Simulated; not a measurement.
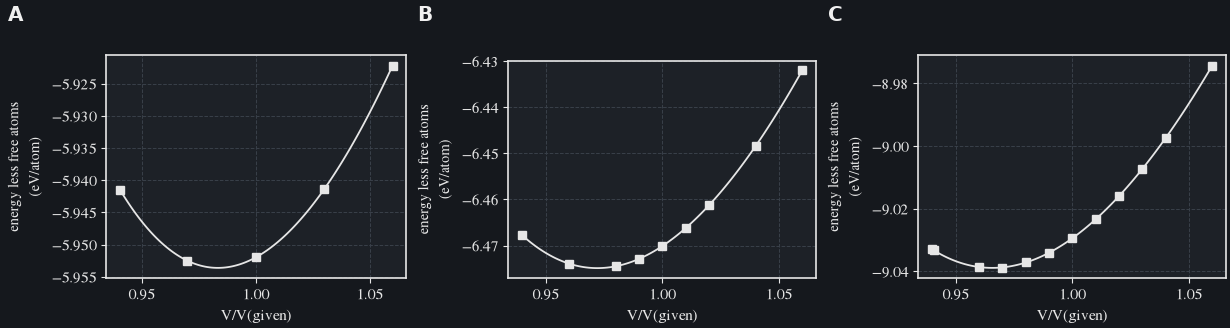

Each panel shows the energy less free atoms against V/V(given) for one of these solids: BAs, F-43m (No. 216), 13.6 Å³/atom; Si, Fd-3m (No. 227), 20.0 Å³/atom; YN, Fm-3m (No. 225), 14.5 Å³/atom.

Method: periodic Kohn-Sham DFT of a crystal at fixed atoms, scaled to the stated factor times the given cell; pressure positive in compression, energy less spherical unpolarised free atoms. Level: LDA.

**Which panel belongs to which solid?**

A is Si (energy less free atoms from −5.9525 eV/atom to −5.9222 eV/atom, V0 19.69 Å³/atom, B0 96 GPa); B is BAs (energy less free atoms from −6.4745 eV/atom to −6.4320 eV/atom, V0 13.25 Å³/atom, B0 148 GPa); C is YN (energy less free atoms from −9.0388 eV/atom to −8.9743 eV/atom, V0 14 Å³/atom, B0 182 GPa).

For Si, limits of the calculation: small gap, it may come from the mesh.

For YN, limits of the calculation: small gap, it may come from the mesh.

Time and hardware: 26 timed runs behind this (inputs of 2 atoms) took 3.3 to 22 s of wall time each (median 4.9 s), on one thread of Intel Xeon 6975P-C (Granite Rapids). The hosts were shared, and the program was a development build.
